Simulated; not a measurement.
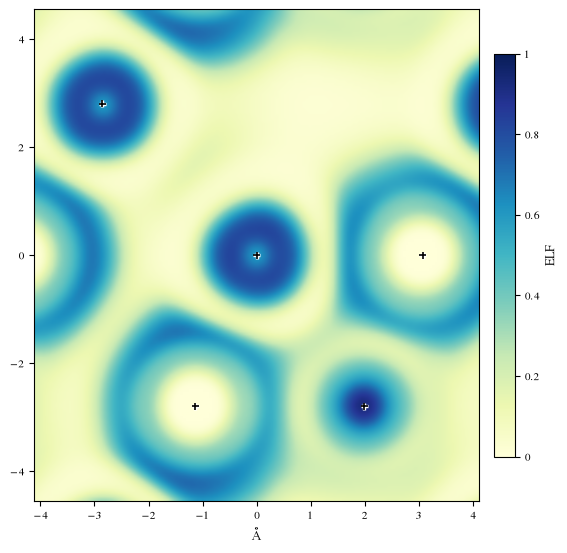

The ELF on a plane through atoms (crosses mark nuclei in the plane).

Level of theory: DFT PBE, scalar-relativistic, plane waves, PAW.

Candidates:
A. BaAu₂, a = 4.88 Å, b = 4.88 Å, c = 4.23 Å, α = 90.00°, β = 90.00°, γ = 120.00°. Space group P6/mmm.
B. SnSe₂, a = 3.87 Å, b = 3.87 Å, c = 7.01 Å, α = 90.00°, β = 90.00°, γ = 120.00°. Space group P-3m1; a generated structure, not necessarily the stable one.
C. Yb₂CdSb₂, a = 4.85 Å, b = 4.85 Å, c = 7.55 Å, α = 90.00°, β = 90.00°, γ = 120.00°. Space group P3m1; a generated structure, not necessarily the stable one; computed without spin polarisation; no Hubbard U on the f states and no spin–orbit coupling.

Which system is this?

Answer. Candidate C: Yb₂CdSb₂ on the (110) plane of the conventional cell, which holds Yb, Cd and Sb. Cd–Sb (3.00 Å): the ELF is about 0.45 at the midpoint (no localised pair shows between them). Yb–Sb (3.02 Å): the ELF peaks at about 0.60 in the valence shell of Sb, 1.3 Å from its nucleus, and is about 0.40 at the midpoint.

Wall time of the runs: PBE cell relaxation (2 runs, 3 atoms), 10 to 30 s each on 1 to 3 threads; PBE single point (5 atoms), 71 s on one thread. They ran on various AMD EPYC and Intel Xeon processors. This isn't a like-for-like benchmark. The hosts were shared with other jobs. The program was a development build.
